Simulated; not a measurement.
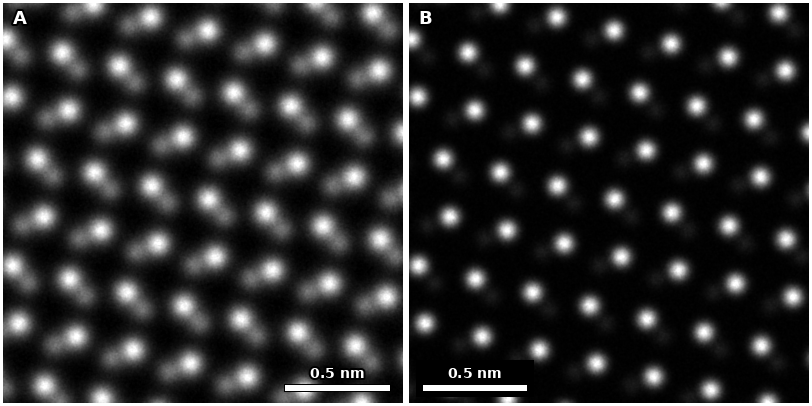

Two simulated images of the same area of ZnO (P6_3mc, No. 186) along [100], with a probe of 0.72 Å. One is incoherent Z contrast (Z^1.8 per atom), the other the projected potential of neutral atoms blurred by the probe (iDPC-like, thin sample). Brightness is counted from the darkest point of the image. Shot noise was added. Structure used: the input geometry of a calculation.

> Which panel is which, and how can one tell?

B is the Z-contrast image and A the potential image. The columns of 1 O per repeat reach about 9 % of the brightest peak (1 Zn) in B but about 44 % in A, mainly since the potential grows much more slowly with atomic number. The O columns show clearly in A alone.

Time and hardware: a run of the PBE single point behind this took 1.2 s of wall time on 4 threads of Arm Neoverse V1. Shared host; development build.
